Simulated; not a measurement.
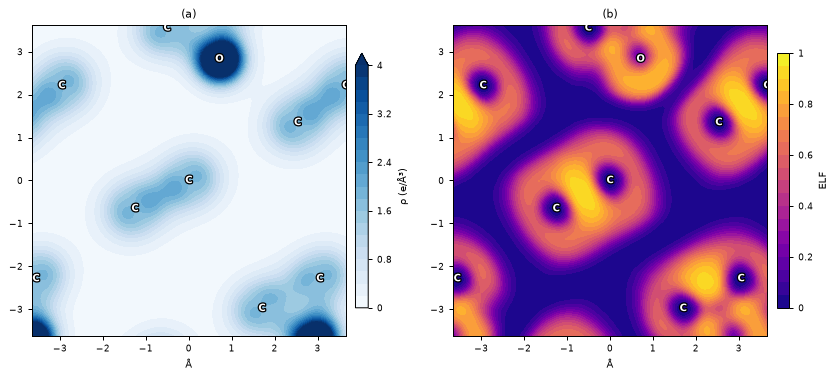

C$_{18}$O (cell with a defect). (a) valence electron density; (b) ELF on the (11̄0) plane of the calculation cell.

Method: DFT PBE+D3(BJ), scalar-relativistic, plane waves, PAW.

Core electrons are frozen (PAW), and the valence fields are smoothed inside the atomic spheres.

Describe what can be read from this map.

Answer. The section cuts through C and O sites. C–C (1.41 Å): the density is about 2 e/Å³ at the midpoint; the ELF peaks at about 0.95 between the atoms: a covalent bond. C–O (1.43 Å): ρ is about 2 e/Å³ halfway; the ELF peaks at about 0.75 between the atoms; a polar covalent bond. C–C (1.41 Å): ρ at the midpoint is about 2 e/Å³; the ELF peaks at about 0.95 between the atoms: a covalent bond. C–C (1.52 Å): the density is about 1.6 e/Å³ at the midpoint; the ELF peaks at about 0.85 between the atoms; a covalent bond. Between the atoms the lowest density in this plane is 0.02 e/Å³.

Time and hardware: a run of the PBE+D3(BJ) relaxation behind this (19 atoms in its input) took 36 s of wall time on 4 threads of Arm Neoverse V2, with a peak memory of 0.47 GiB. The host was shared, and the program was a development build.
